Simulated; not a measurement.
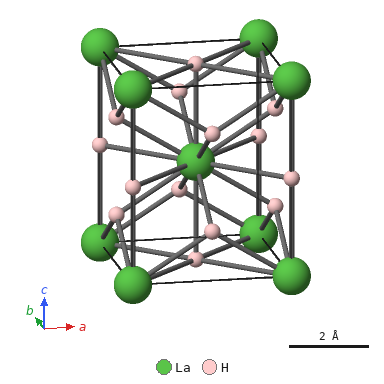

The crystal in a ball-and-stick representation, seen slightly off an axis. The edges of the conventional unit cell are marked.

LaH3, space group I4/mmm (No. 139), a = 4.151 Å, b = 4.151 Å, c = 5.189 Å, α = 90.00°, β = 90.00°, γ = 90.00°. Its origin is a structure listed in the Materials Project. The cell was then strained or its atoms displaced on purpose. A calculation with the program used it as input.

This one geometry was computed with an electronic-structure code (DFT, plane waves, PAW) at three levels of theory: PBE, HSE06 and r2SCAN. It was relaxed with r2SCAN and then strained.

Q: How does the band gap change with the level of theory?

A: PBE: a gap of 0.12 eV, indirect; r2SCAN: a gap of 0.44 eV, indirect; HSE06: a gap of 0.61 eV, indirect.

Q: Collect the results in a table.

A:
| level | cutoff (eV) | k-mesh of the run's cell | gap (eV) | pressure (GPa) |
| --- | --- | --- | --- | --- |
| PBE | 420 | 10×10×10 | 0.12 | -2.3 |
| HSE06 | 420 | 6×6×6 | 0.61 | -3.0 |
| r2SCAN | 500 | 10×10×10 | 0.44 | -2.3 |

Gaps are taken on the k-mesh, the band path or extra points of each run.

Wall time of the runs with 4 atoms in the input: PBE single point, 2.4 s; r2SCAN single point, 3.6 s; HSE06 single point, 56 s. They ran on 4 threads of Arm Neoverse V1. The times give a sense of scale, and aren't a controlled comparison. The hosts were shared, and the program was a development build.
